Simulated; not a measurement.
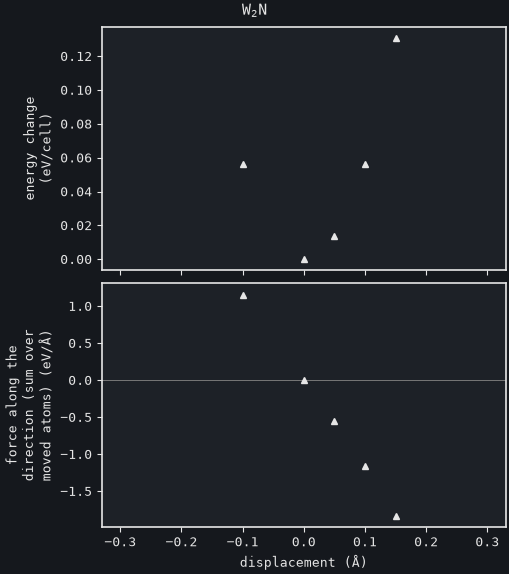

Plotted: energy change and force along the direction (sum over moved atoms) against displacement for W₂N, space group P-3m1 (No. 164).

Structure:
```
CELL_PARAMETERS angstrom
2.80246 0.00000 0.00000
-1.40123 2.42701 0.00000
0.00000 0.00000 17.45168
ATOMIC_POSITIONS crystal
W 0.00000 0.00000 0.07593
W 0.00000 0.00000 0.92407
W 0.33333 0.66667 0.26252
W 0.66667 0.33333 0.73748
W 0.33333 0.66667 0.41761
W 0.66667 0.33333 0.58239
N 0.00000 0.00000 0.50000
N 0.33333 0.66667 0.15068
N 0.66667 0.33333 0.84932
```

Calculation: one atom of a crystal moved along a line, all else fixed, by plane-wave density functional theory with PAW datasets, free energies less that of the undisturbed cell; scalar-relativistic. Level: PBEsol, no spin polarisation.

| setting | value |
| --- | --- |
| wave cutoff | 420 eV |
| k mesh | 18×18×4 |
| occupations | Gaussian |
| smearing width | 0.15 eV |
| k shift | (0, 0, 0) (mesh steps) |
| start | relaxed |
| moved atom | 7 |
| direction | (−0.6473, −0.3737, −0.6643) (Cartesian unit vector) |

The points at displacement −0.2, 0.1 and 0.3 follow from computed ones by symmetry.

The points at displacement −0.30 Å, −0.20 Å, 0.20 Å, 0.25 Å and 0.30 Å are left out of the plot. What values does the calculation give there?

```tsv
displacement (Å)	energy change (eV/cell)	force along the direction (sum over moved atoms) (eV/Å)
-0.30	0.6023	4.71
-0.20	0.2419	2.63
0.20	0.2419	-2.63
0.25	0.3962	-3.57
0.30	0.6023	-4.71
```

Keep in mind: no spin polarisation, a magnetic state may lie lower.

Run times: 7 of the runs behind this (PBEsol single point; inputs of 9 atoms) took 34 to 86 s of wall time each (median 60 s), on 2 threads of Intel Xeon 6975P-C (Granite Rapids) or Intel Xeon Platinum 8375C (Ice Lake). Launch command: `dft run input.yaml --threads 2 --pin off --max-ram 5120MiB --backend cpu --events-out ev --progress --plain --runs-dir out`. The hosts were shared, so the times are rough. The program was a development build.
